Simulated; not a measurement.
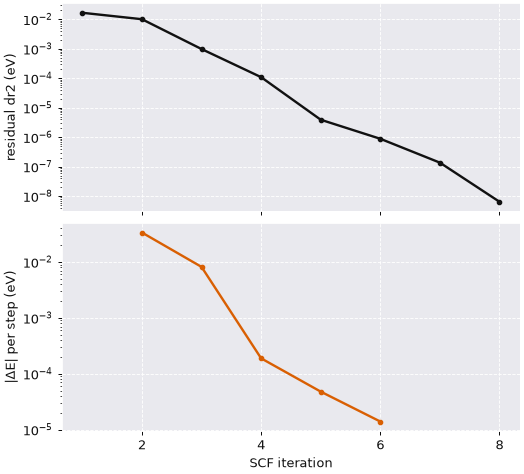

The plot shows the SCF iterations of a calculation: density residual dr2, step-to-step change of the Harris–Foulkes energy. Energy differences below 3 × 10⁻⁶ eV aren't drawn. The starting density is a sum of atomic densities corrected by a trained network.

Sr (2 atoms in the cell), run with an electronic-structure code.

```
crystal:
  lattice:
    - [4.2980144007, 0.0, 0.0]
    - [-2.1490072003, 3.7221896568, 0.0]
    - [0.0, 0.0, 7.1001499903]
  atoms:
    - { symbol: Sr, position: [0.3333333333, 0.6666666667, 0.25] }
    - { symbol: Sr, position: [0.6666666667, 0.3333333333, 0.75] }
basis:
  ecutwfc: 500
  ecutrho_ratio: 1
kpoints:
  mp_grid: { grid: [12, 12, 6] }
hamiltonian:
  xc: r2scan
scf:
  occupations: { method: gaussian, width: 0.1 }
  max_iter: 75
output:
  forces: true
  eigenvalues: true
  stress: true
```

Launched with:
```bash
dft run input.yaml --threads 1 --pin off --max-ram 2560MiB --backend cpu --events-out ev --progress --plain --runs-dir out
```

Q: Did the calculation converge?

A: It converged, after 8 iterations. The residual falls at every step.

Q: Is anything amiss with this input?

A: The input holds an odd setting (a density cutoff under four times that of the waves). The SCF closed; whether the result suffers isn't judged here.

Run time: the run behind this (2 atoms in its input) took 19 s (wall time) on one thread of Arm Neoverse V2, with a peak memory of 0.48 GiB. The host was shared, and the program was a development build.
